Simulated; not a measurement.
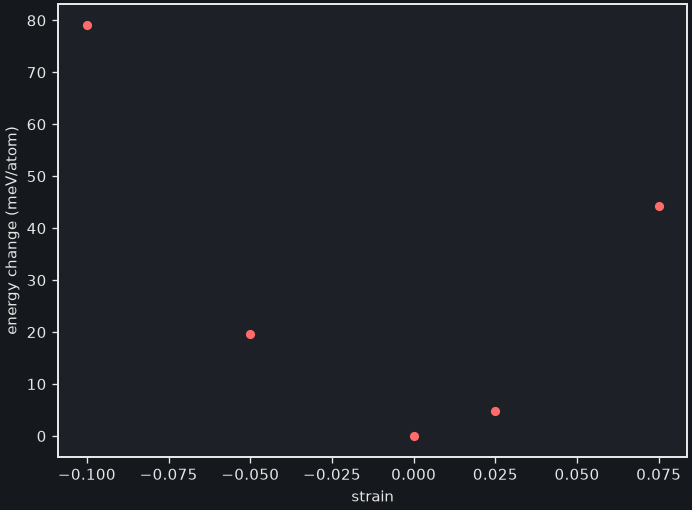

Plotted: energy change against strain for SnO₂, space group P4_2/mnm (No. 136).

Structure:
```
CELL_PARAMETERS angstrom
4.75982 0.00000 0.00000
0.00000 4.76006 0.00000
0.00000 0.00000 3.20071
ATOMIC_POSITIONS crystal
Sn 0.50000 0.50000 0.50000
Sn 0.00000 0.00000 0.00000
O 0.30586 0.30596 0.00000
O 0.80586 0.19404 0.50000
O 0.19414 0.80596 0.50000
O 0.69414 0.69404 0.00000
```

Calculation: homogeneous strain of a crystal along one Voigt pattern with engineering shear, fractional coordinates fixed, by plane-wave density functional theory with PAW datasets, free energies less that of the undisturbed cell; scalar-relativistic. Level: r2SCAN, no spin polarisation.

- wave cutoff: 500 eV
- k mesh: 6×6×8
- occupations: Gaussian
- smearing width: 0.05 eV
- k shift: (0, 0, 0) (mesh steps)
- start: relaxed
- strain pattern: (0, 0, 0, 0, 0, 1) (xx yy zz yz xz xy with engineering shear)

Does the undistorted structure sit at the bottom of the curve?

Yes: the energy rises on both sides of the starting structure, which is therefore a minimum along this path.

Timing: 5 of the runs behind this (r2SCAN single point; inputs of 6 atoms) needed 7.8 to 61 s of wall time each (median 45 s), on 1 to 2 threads of AMD EPYC 7R43 (Zen 3) or Intel Xeon at 2.5 GHz (Skylake/Cascade Lake). The hosts were shared with other jobs. The program was a development build.
